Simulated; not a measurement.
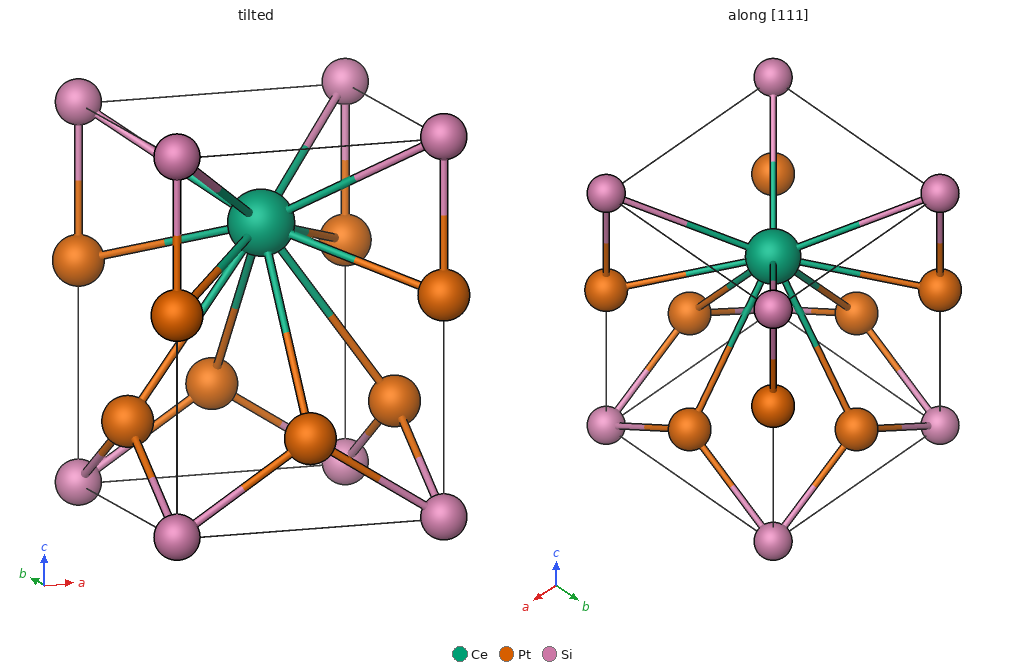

This ball-and-stick model is shown slightly off an axis and along [111]. The conventional unit cell is outlined; an atom on or near a face, edge or corner is repeated at each equivalent position.

Summary of the structure:

- The stoichiometry is CeSiPt3.
- Space group P4mm (No. 99), lattice primitive tetragonal.
- In the cell are 1 Ce, 1 Si, 3 Pt, which makes 1 formula unit.

The initial geometry was a structure listed in the Materials Project. It was relaxed at fixed volume with DFT PBE, scalar-relativistic, plane waves, PAW.

The PBE fixed-volume relaxation behind this (5 atoms in its input) took 54 s on 4 threads of Arm Neoverse V2, with a peak memory of 0.66 GiB. The host was shared, so the time is rough. The program was a development build.
